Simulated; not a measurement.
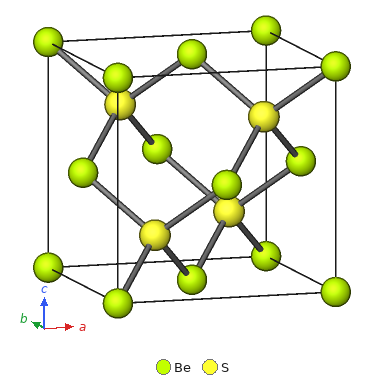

System: BeS, space group F-43m (No. 216). The picture shows the conventional cell.

Structure:
```
Be S
1.0
     0.00000    2.35570    2.35570
     2.35570    0.00000    2.35570
     2.35570    2.35570    0.00000
Be S
1 1
Direct
  0.00000 0.00000 0.00000
  0.75000 0.75000 0.75000
```

Calculation: optical phonons of an insulator on the approach to the zone centre along x, y and z with the field of polar modes, imaginary frequencies are negative; plane waves with PAW datasets. Level: PBEsol, no spin polarisation.

- wave cutoff: 420 eV
- k mesh: 8×8×8
- occupations: fixed
- pressure: 9 GPa

Describe the result: the polar optical modes, transverse and longitudinal, approaching the zone centre along x.

The transverse (TO, twofold) lines lie at 644.9 and the longitudinal (LO) ones at 722.7 cm⁻¹, the same along x, y and z by the cubic symmetry.

```
at  frequency (cm⁻¹)  degeneracy  dipole strength ((D/Å)²/amu)
 x             644.9           2                          14.5
 x             722.7           1                          7.23
```

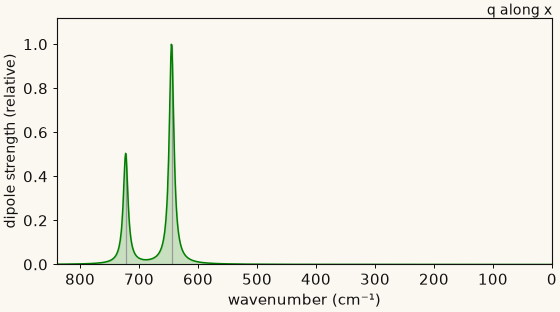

Lines are broadened by Lorentzians of 9.6 cm⁻¹ full width; the spectrum is scaled to its strongest line.

The PBEsol phonon run behind this needed 9.3 s on one thread of Intel Xeon 6975P-C (Granite Rapids). Command: `dft run input.yaml --threads 1 --pin off --max-ram 1228MiB --backend cpu --events-out ev --progress --plain --runs-dir out`. The host was shared with other jobs. The program was a development build.
